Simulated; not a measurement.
# Run report: HfO2, geometry relaxation (part 2 of 3)

Continued. System: HfO2 (slab, 24 atoms in the cell). Method: DFT PBE, scalar-relativistic, plane waves, PAW, no spin polarisation; cutoff 420 eV, 2×3×1 k-mesh, Gaussian smearing of 0.05 eV. The structure derives from an entry of the Crystallography Open Database. The input holds or restrains some coordinates. It belongs to a series of runs on one base structure; here: clean slab, lower planes held.

Geometry of the input (Å; fractional positions):
```
7.2091  0.0000  0.0000
0.0000  5.0976  0.0000
0.0000  0.0000  21.4068
Hf 0.2500  0.5000  0.3737
Hf 0.7500  0.5000  0.3737
O  0.5000  0.7500  0.3737
O  0.0000  0.7500  0.3737
O  0.5000  0.2500  0.3737
O  0.0000  0.2500  0.3737
Hf 0.5000  0.0000  0.4579
Hf 0.0000  0.0000  0.4579
O  0.7500  0.2500  0.4579
O  0.2500  0.2500  0.4579
O  0.7500  0.7500  0.4579
O  0.2500  0.7500  0.4579
Hf 0.7500  0.5000  0.5421
Hf 0.2500  0.5000  0.5421
O  0.0000  0.7500  0.5421
O  0.5000  0.7500  0.5421
O  0.0000  0.2500  0.5421
O  0.5000  0.2500  0.5421
Hf 0.0000  0.0000  0.6263
Hf 0.5000  0.0000  0.6263
O  0.2500  0.2500  0.6263
O  0.7500  0.2500  0.6263
O  0.2500  0.7500  0.6263
O  0.7500  0.7500  0.6263
```

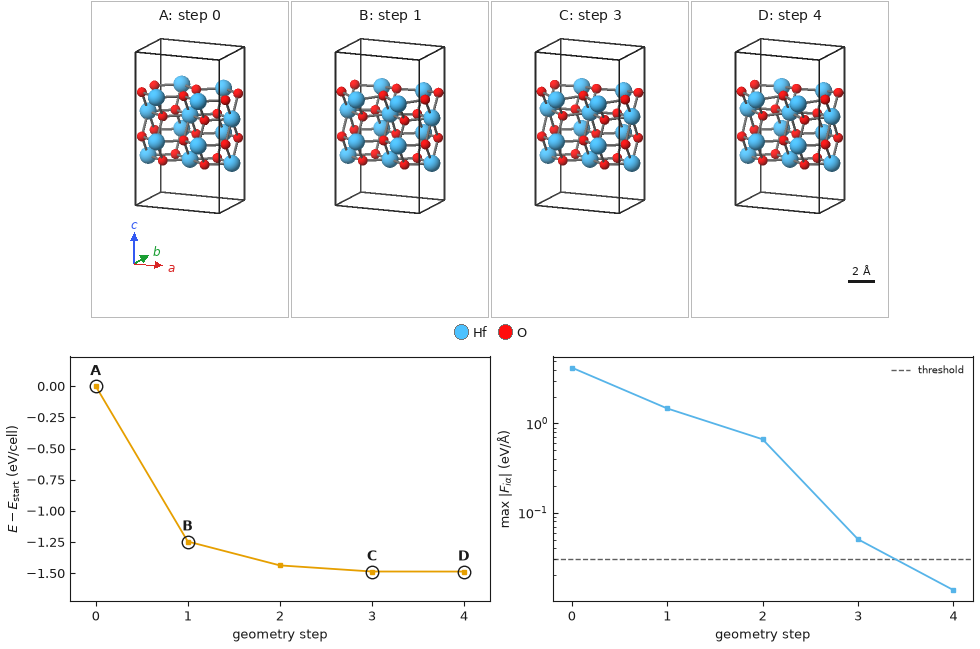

Figure 1. Frames of the restrained relaxation (ball-and-stick view of the cell of the calculation, with the vacuum cut short (origin shifted), seen slightly off an axis) above the curves, on which the letters mark them (the first geometry is step 0 here and step 1 in the log).

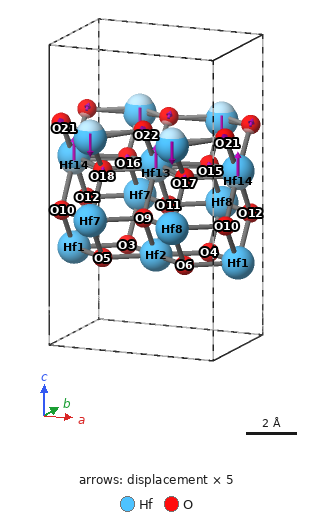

Figure 2. Start (faint) and end (solid) with the displacements as pink arrows, magnified 5 times (ball-and-stick view of the cell of the calculation, with the vacuum cut short (origin shifted), seen slightly off an axis). The largest moves, 0.20 Å, are those of Hf13 and Hf14. Largest moves by element: Hf 0.20 Å, O 0.08 Å. The cell doesn't change. Distances before and after: O15–Hf19 2.207 → 2.031 Å, O10–Hf14 2.207 → 2.377 Å, Hf13–O22 2.207 → 2.119 Å, Hf7–O16 2.207 → 2.244 Å. Among the angles that change: O21–Hf19–O24 180.0° → 166.9°, O15–Hf19–O17 70.5° → 78.7°, O15–Hf19–O21 109.5° → 116.2°. The energy falls by 1.486 eV per cell of the calculation in 4 geometry steps. The largest force component left free by the constraints goes from 4.2 to 0.014 eV/Å. (Atoms are counted from 1 in the order of the input.)

```
WARN: The output density's exchange-correlation potential varies sharply where the density is thin. Do not read a vacuum level from v_tot or v_xc, or from such a field of the output density. On a cell that repeats whose density bears no net charge and no dipole along the vacuum's axis use v_es (v_loc + v_h of the components); under efield.dipole_correction with no amplitude use v_es + v_field, which holds any external_charges[].barrier, or the levels of the report's work_function block, which leave it out; under a non-zero efield.amplitude the vacuum is tilted and has no level; on a cell that repeats and bears such a dipole with no correction it is tilted too, and efield.dipole_correction with no amplitude gives each side of its ramp a level where efield: is served; in a cell that repeats whose density bears a net charge (total_charge, or a fill off its count) it is curved and has none; of a slab under crystal.periodic whose density bears no net charge use v_es, which has a level on each side, short of where the two are joined; of another it falls or rises all the way out and has none; of a slab beside external_charges read slab_vacuum_level instead, which it has where they leave it neutral. The grid or the basis barely resolves most such structure, and the values can differ between equally converged runs; as a rule a tighter scf.convergence.dr2_threshold does not remove it. Where the density itself ripples (under the LDA too) a higher basis.ecutwfc lessens it. The files hold the spikes' plane waves up to the density's cutoff. Files: v_tot_of_output_density and the like, and their columns of v_z.tsv (output.write_potential); v_xc_of_output_density and the like, and their columns of v_comp_z.tsv (output.write_potential_components). Measured: with its Gaussian average of σ = 0.25 Å subtracted twice, the exchange-correlation potential is over 0.1 eV at 48 of the grid points where the equally averaged density (valence and model cores) is under 1e-3 e/Å³, and 0.122 eV at the most among them, at an averaged density of 4.4e-7 e/Å³. The input density's (outcome.potential() and, of a run that writes arrays, v_tot and v_xc) is over 0.1 eV, so measured, at 84 points of its own thin density, 0.270 eV at the most. See output.write_potential in the manual, Limitations
SCF converged after 6 iterations
Free energy (F): -134883.543674 eV
Harris-Foulkes:  -134883.543674 eV  (|F-HF|=2.21e-9)
Internal energy: -134883.543674 eV  (E = F + TS)
E sigma→0 (E₀):  -134883.543674 eV
Fermi energy:    3.959504 eV
Dipole field:    D = -0.018981 V/Å  (p = -0.082518 e·Å, saw-weighted, corrected)
Work function:   Φ+ = 3.1123 eV   Φ− = 2.7060 eV
Levels:          The Fermi level and band energies are counted from a zero that moves with the ramp; work functions are not
--- Per-component energies (eV) ---
  E_band       = -3842.669361
  E_kinetic    = 6138.473502
  E_local      = -415145.614622  (includes V_loc(G=0)·N_el)
  E_nonlocal   = -9182.171450
  E_hartree    = 203558.576600
  E_xc         = -3570.174472
  E_vxc        = -3622.109759  (∫ρ·V_xc dr)
  E_paw        = -57934.710503  (= ΣΔE_a)
  E_vpaw       = 10851.550516  (= ΣTr[D̂ρ^β])
  E_aug_tail   = 0.039427  (compensation charges beyond the density's cutoff)
  E_efield     = 0.000783  (sawtooth field / dipole correction)
  E_vefield    = 0.051831  (∫n·V_field dr)
  E_ewald      = 141252.037063
  E_smearing   = -0.000000  (= −TS)
  E_closure    = 0.000000  (closes the sum)
  Σ components = -134883.543674   (vs F -134883.543674, Δ=0.00e0)
--- Forces (eV/Å), atoms counted from 1 ---
  atom   1  Hf     0.00000000     0.00000000     4.60356413
  atom   2  Hf     0.00000000     0.00000000     4.60356413
  atom   3  O     -0.00000000    -0.99715836    -0.86399871
  atom   4  O     -0.00000000    -0.99715836    -0.86399871
  atom   5  O      0.00000000     0.99715836    -0.86399871
  atom   6  O     -0.00000000     0.99715836    -0.86399871
  atom   7  Hf    -0.00000000     0.00000000    -3.25991624
  atom   8  Hf    -0.00000000     0.00000000    -3.25991624
  atom   9  O     -0.00000000     0.37684799     0.19310878
  atom  10  O     -0.00000000     0.37684799     0.19310878
  atom  11  O     -0.00000000    -0.37684799     0.19310878
  atom  12  O     -0.00000000    -0.37684799     0.19310878
  atom  13  Hf     0.00000000    -0.00000000     0.01023137
  atom  14  Hf     0.00000000     0.00000000     0.01023137
  atom  15  O     -0.00000000    -0.00272072    -0.00196990
  atom  16  O     -0.00000000    -0.00272072    -0.00196990
  atom  17  O      0.00000000     0.00272072    -0.00196990
  atom  18  O      0.00000000     0.00272072    -0.00196990
  atom  19  Hf     0.00000000     0.00000000    -0.00779787
  atom  20  Hf     0.00000000     0.00000000    -0.00779787
  atom  21  O      0.00000000     0.01357255    -0.00024564
  atom  22  O     -0.00000000     0.01357255    -0.00024564
  atom  23  O      0.00000000    -0.01357255    -0.00024564
  atom  24  O     -0.00000000    -0.01357255    -0.00024564
  max |Σ_I F_I| component: 2.59e-4 eV/Å
--- Band table (eV) ---
  k-point 0: bands = ["-59.4557", "-59.4508", "-59.3936", "-59.3896", "-59.3344", "-59.3307", "-58.9214", "-58.9172", "-28.5214", "-28.4628", "-28.3827", "-28.2577", "-28.2576", "-28.1918", "-28.1864", "-28.1742", "-28.0412", "-28.0364", "-28.0262", "-27.9555", "-27.9516", "-27.9481", "-27.9448", "-27.8921", "-27.8708", "-27.7246", "-27.6954", "-27.6227", "-27.5939", "-27.5908", "-27.5765", "-27.4847", "-16.6448", "-15.7644", "-15.6890", "-15.3822", "-15.2649", "-14.9365", "-14.6725", "-14.4425",
      "-14.3466", "-14.2665", "-14.1361", "-14.1001", "-13.9003", "-13.6818", "-13.5159", "-13.1118", "-9.4038", "-9.4017", "-9.3957", "-9.3936", "-9.3931", "-9.3909", "-9.3883", "-9.3818", "-9.3674", "-9.3533", "-9.3493", "-9.3363", "-9.3307", "-9.3303", "-9.3264", "-9.3215", "-9.3154", "-9.3109", "-9.3043", "-9.3042", "-9.2696", "-9.2631", "-9.2606", "-9.2424", "-9.2400", "-9.2359", "-9.2316", "-9.2285", "-9.2253", "-9.2223", "-9.2153", "-9.2137",
      "-9.2113", "-9.2098", "-9.2074", "-9.2067", "-9.2023", "-9.1816", "-9.1814", "-9.1732", "-9.1617", "-9.1095", "-8.8213", "-8.8177", "-8.8122", "-8.8034", "-8.8033", "-8.8026", "-8.8024", "-8.7998", "-8.7980", "-8.7933", "-8.7911", "-8.7823", "-8.7806", "-8.7140", "-4.3312", "-4.0449", "-3.8330", "-3.3040", "-3.1154", "-3.0141", "-2.6784", "-2.5857", "-2.1325", "-2.0980", "-2.0343", "-1.9552", "-1.9224", "-1.8490", "-1.8347", "-1.6764",
      "-1.6630", "-1.1899", "-0.9984", "-0.7823", "-0.7336", "-0.6307", "-0.5929", "-0.5683", "-0.3436", "-0.2718", "-0.1366", "-0.0035", "0.0132", "0.1026", "0.2331", "0.3866", "0.5554", "0.5846", "0.5917", "0.6168", "0.6827", "0.8415", "0.9540", "1.3237", "1.4732", "1.5374", "1.8192", "1.8855", "1.8886", "2.2832", "2.7207", "3.1288", "4.7902", "5.3156", "5.3557", "5.5694", "5.7397", "5.9481", "6.1215", "6.1553",
      "6.2183", "6.2607", "6.3481", "6.5065", "6.5744", "6.5774", "6.7973", "6.8781", "7.0164", "7.1949", "7.2555", "7.2603", "7.2635", "7.4412", "7.5566", "7.6514", "8.0562", "8.0767", "8.0802", "8.4564", "8.7879", "8.9261", "9.0415"]
  k-point 1: bands = ["-59.4552", "-59.4508", "-59.3935", "-59.3896", "-59.3349", "-59.3307", "-58.9214", "-58.9172", "-28.5010", "-28.4810", "-28.3500", "-28.3029", "-28.2645", "-28.2484", "-28.2278", "-28.0688", "-28.0387", "-28.0204", "-28.0158", "-27.9900", "-27.9598", "-27.9455", "-27.9156", "-27.9011", "-27.8866", "-27.7222", "-27.6886", "-27.6124", "-27.6095", "-27.5994", "-27.5599", "-27.4877", "-16.3794", "-15.9007", "-15.6673", "-15.5571", "-15.0879", "-14.8185", "-14.8020", "-14.4428",
      "-14.3939", "-14.3122", "-14.1866", "-14.0788", "-13.9133", "-13.7970", "-13.4073", "-13.3197", "-9.4033", "-9.4020", "-9.3959", "-9.3942", "-9.3942", "-9.3930", "-9.3891", "-9.3842", "-9.3673", "-9.3531", "-9.3461", "-9.3335", "-9.3316", "-9.3287", "-9.3268", "-9.3206", "-9.3143", "-9.3114", "-9.3041", "-9.3040", "-9.2711", "-9.2661", "-9.2566", "-9.2391", "-9.2372", "-9.2338", "-9.2335", "-9.2285", "-9.2223", "-9.2217", "-9.2152", "-9.2137",
      "-9.2118", "-9.2096", "-9.2090", "-9.2033", "-9.2001", "-9.1811", "-9.1803", "-9.1742", "-9.1692", "-9.1411", "-8.8210", "-8.8137", "-8.8085", "-8.8074", "-8.8032", "-8.8031", "-8.8030", "-8.8030", "-8.7997", "-8.7927", "-8.7909", "-8.7818", "-8.7806", "-8.7372", "-3.5129", "-3.4921", "-3.3813", "-3.1413", "-2.7659", "-2.6634", "-2.4971", "-2.3697", "-2.2926", "-2.2431", "-2.1008", "-1.8756", "-1.7866", "-1.6735", "-1.5634", "-1.5453",
      "-1.4589", "-1.3714", "-1.2092", "-1.0830", "-0.9883", "-0.7928", "-0.5877", "-0.5372", "-0.4816", "-0.1828", "-0.1693", "-0.0083", "0.0578", "0.1044", "0.2547", "0.3460", "0.3687", "0.3817", "0.5683", "0.5859", "0.7904", "0.9200", "0.9913", "1.0833", "1.1605", "1.1677", "1.2749", "1.3241", "1.5077", "1.5264", "1.8161", "2.1395", "5.1135", "5.6762", "5.7622", "5.9325", "6.0812", "6.1945", "6.2688", "6.2970",
      "6.3096", "6.4862", "6.5940", "6.6200", "6.6490", "6.6623", "6.8049", "6.8437", "6.8597", "6.9722", "7.0530", "7.3298", "7.3570", "7.4181", "7.5635", "7.7350", "8.0968", "8.1007", "8.6572", "8.6905", "8.7358", "8.8356", "9.0256"]
  k-point 2: bands = ["-59.4533", "-59.4533", "-59.3916", "-59.3916", "-59.3326", "-59.3326", "-58.9193", "-58.9193", "-28.4843", "-28.4843", "-28.3043", "-28.3043", "-28.2564", "-28.2564", "-28.1283", "-28.1283", "-28.0451", "-28.0451", "-27.9974", "-27.9974", "-27.9735", "-27.9735", "-27.8924", "-27.8924", "-27.8393", "-27.8393", "-27.6050", "-27.6050", "-27.5935", "-27.5935", "-27.5834", "-27.5834", "-16.2302", "-16.2302", "-15.5370", "-15.5370", "-14.9254", "-14.9254", "-14.6771", "-14.6771",
      "-14.2729", "-14.2729", "-14.0872", "-14.0872", "-13.8973", "-13.8973", "-13.3198", "-13.3198", "-9.4029", "-9.4029", "-9.3943", "-9.3943", "-9.3923", "-9.3923", "-9.3847", "-9.3847", "-9.3579", "-9.3579", "-9.3420", "-9.3420", "-9.3294", "-9.3294", "-9.3288", "-9.3288", "-9.3100", "-9.3100", "-9.3076", "-9.3076", "-9.2642", "-9.2642", "-9.2524", "-9.2524", "-9.2307", "-9.2307", "-9.2249", "-9.2249", "-9.2212", "-9.2212", "-9.2182", "-9.2182",
      "-9.2127", "-9.2127", "-9.2089", "-9.2089", "-9.1983", "-9.1983", "-9.1813", "-9.1813", "-9.1496", "-9.1496", "-8.8109", "-8.8109", "-8.8098", "-8.8098", "-8.8028", "-8.8028", "-8.8002", "-8.8002", "-8.7980", "-8.7980", "-8.7895", "-8.7895", "-8.7585", "-8.7585", "-3.8123", "-3.8123", "-3.1665", "-3.1665", "-3.0920", "-3.0920", "-2.6671", "-2.6671", "-2.5214", "-2.5214", "-2.3748", "-2.3748", "-1.9231", "-1.9231", "-1.4916", "-1.4916",
      "-1.3473", "-1.3473", "-1.0861", "-1.0861", "-1.0160", "-1.0160", "-0.6904", "-0.6904", "-0.2373", "-0.2373", "-0.0627", "-0.0627", "0.0357", "0.0357", "0.1537", "0.1537", "0.4310", "0.4310", "0.8289", "0.8289", "0.9032", "0.9032", "1.0836", "1.0836", "1.4653", "1.4653", "1.8594", "1.8594", "2.1357", "2.1357", "2.9966", "2.9966", "5.1155", "5.1155", "5.3642", "5.3642", "6.1377", "6.1377", "6.3107", "6.3107",
      "6.3832", "6.3832", "6.6588", "6.6588", "6.7673", "6.7673", "6.9698", "6.9698", "7.1456", "7.1456", "7.2543", "7.2543", "7.3215", "7.3215", "7.5504", "7.5504", "7.9594", "7.9594", "8.0421", "8.0421", "8.6490", "8.6490", "8.7775"]
```

Time and hardware: a run of the PBE relaxation behind this (24 atoms in its input) took 33 s on 4 threads of AMD EPYC 9R45 (Zen 5), with a peak memory of 2.3 GiB. Command: `dft run input.yaml --threads 4 --pin off --max-ram 10240MiB --backend cpu --events-out ev --progress --plain --runs-dir out`. The host was shared, so the time is rough. The program was a development build.
